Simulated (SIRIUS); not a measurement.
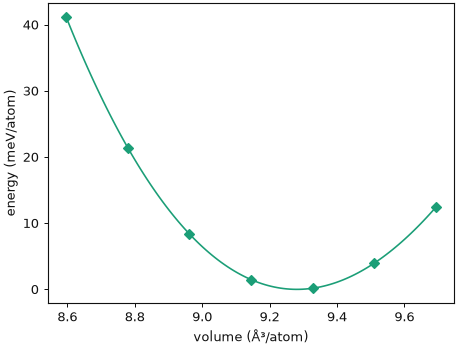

How it was computed, with SIRIUS 7.12.0: all-electron LAPW DFT, no spin polarisation; energies at scaled volumes of the given cell, shape and fractions fixed, counted from the fit's minimum, third-order Birch-Murnaghan fit. Level: PBE.

k mesh 12×12×12; occupations Fermi–Dirac; smearing width 0.05 eV; potentials all electron FP LAPW; program settings basis apw+lo standard, gk cutoff 5.6 1/bohr, pw cutoff 29 1/bohr.

The given structure:
```xyz
2
Lattice="1.2511 0.7223 3.3729 -1.2511 0.7223 3.3729 0.0000 -1.4447 3.3729" Properties=species:S:1:pos:R:3 pbc="T T T"
N     0.0000    0.0000    6.7517
B     0.0000    0.0000    0.0033
```

Figure. Energy against volume for BN, space group R3m (No. 160).

A third-order Birch–Murnaghan fit gives V0 = 9.28 Å³/atom, B0 = 232 GPa and B′ = 3.6. The energy is 41.17 meV/atom at volume 8.5960 Å³/atom and 12.45 meV/atom at 9.6933 Å³/atom; the lowest computed point is at volume 9.3276 Å³/atom (0.17 meV/atom), in a single well.

Keep in mind: the atomic fractions, and in a volume scan the shape, are frozen while scaling, which makes layered, chain and framework solids too stiff.

The PBE equation of state behind this (2 atoms in its input) took 27 min of wall time on one thread of Arm Neoverse V2. The host was shared with other jobs.
